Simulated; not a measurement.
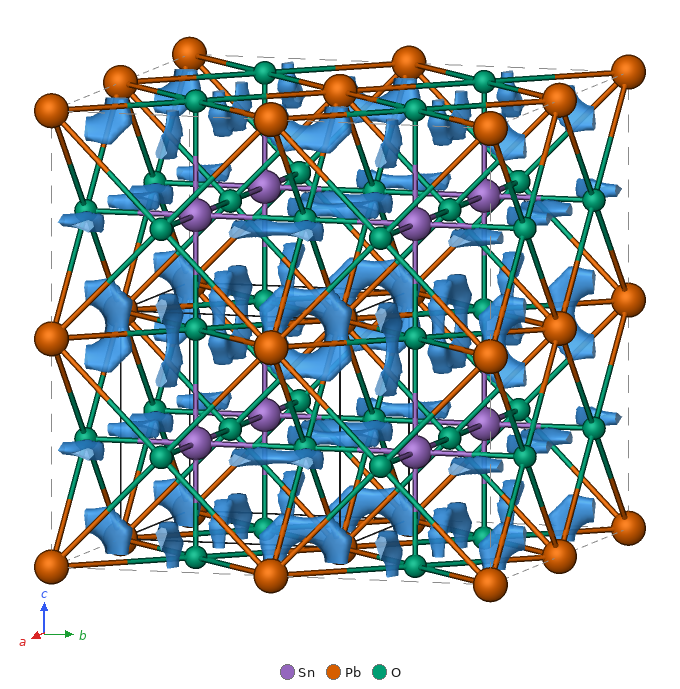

The blue surface encloses the points that the centre of a probe sphere of radius 0.60 Å can occupy in SnPbO3 (Pm-3m, No. 221), computed on a grid of about 0.11 Å (2×2×2 cells shown, view slightly off an axis; pale faces close the region where the box cuts it).

Atoms are hard spheres with covalent radii (Cordero): Sn 1.39 Å, Pb 1.46 Å, O 0.66 Å.

The cell is taken from the input geometry of an electronic-structure calculation (not necessarily at equilibrium).

```xyz
5
Lattice="4.1277 0.0000 0.0000 0.0000 4.1277 0.0000 0.0000 0.0000 4.1277" Properties=species:S:1:pos:R:3 pbc="T T T"
Sn    2.0638    2.0638    2.0638
Pb    0.0000    0.0000    0.0000
O     2.0638    2.0638    0.0000
O     2.0638    0.0000    2.0638
O     0.0000    2.0638    2.0638
```

Question: Do these regions connect?

Answer: They are isolated pockets that do not connect across cells.

Question: What share of the cell can the probe's centre reach?

Answer: About 2.4 % of the volume (1.7 Å³ of 70.3 Å³).

Question: Give the largest included and the largest free sphere.

Answer: The largest sphere that fits anywhere has a diameter of 1.51 Å; the largest that can travel through the crystal, about 1.0 Å.

Question: How does the connectivity change as the probe shrinks?

Answer: Below a radius of about 0.49 Å the space forms a three-dimensional network. These are grid estimates, good to about 0.05 Å.

Cost: the LDA single point behind this (5 atoms in its input) took 1.5 s (wall time) on one thread (processor not recorded). The program was a development build.
